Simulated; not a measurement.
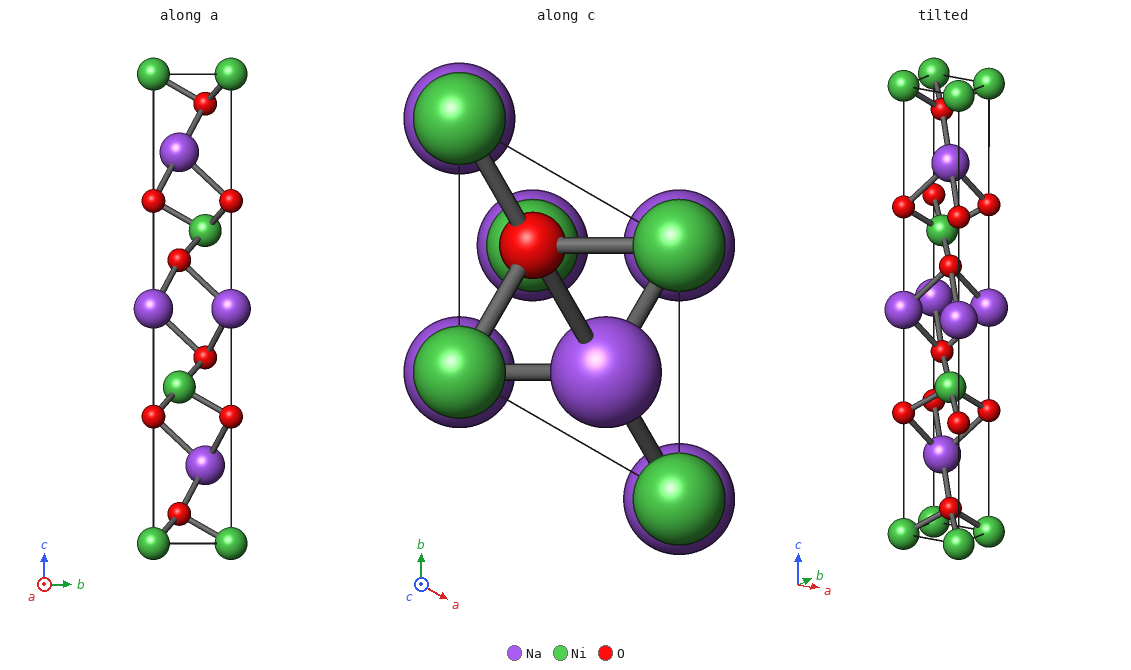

Crystal structure, ball-and-stick style, seen along the a axis, along the c axis and slightly off an axis. Thin lines show the conventional unit cell, with boundary atoms drawn in all their periodic places.

Cell parameters: a = 2.95 Å, b = 2.95 Å, c = 15.46 Å, α = 90.00°, β = 90.00°, γ = 120.00°.

Contacts drawn as bonds: Na–O up to 2.95 Å, Ni–O up to 2.47 Å (cut-off distances).

**Determine the stoichiometry.**

NaNiO2. The cell holds 3 Na, 3 Ni, 6 O, counting shared atoms by their share.

**What space-group symmetry does the structure have?**

R-3m (No. 166), with Na on 3b, Ni on 3a and O on 6c.

**To which structure type does it belong?**

Α-NaFeO₂ type.

**What extended units do the bonds make?**

With all bonds counted the structure is a three-dimensional framework. Leaving out the bonds to Na, what remains is NiO2 layers parallel to (001).

The structure was taken from a structure listed in the Materials Project. Earlier steps of the study, as a rule a relaxation of our own, may have changed the cell and positions, so they can lie some per cent off the listed ones. The program was used for an electronic-structure calculation on it.

Cost: a run of the calculation behind this (4 atoms in its input, 2 SCF iterations) took 3.1 min of wall time on one thread of Intel Xeon Platinum 8488C (Sapphire Rapids), with a peak memory of 1.9 GiB. The host was shared, so the time is rough. The program was a development build.
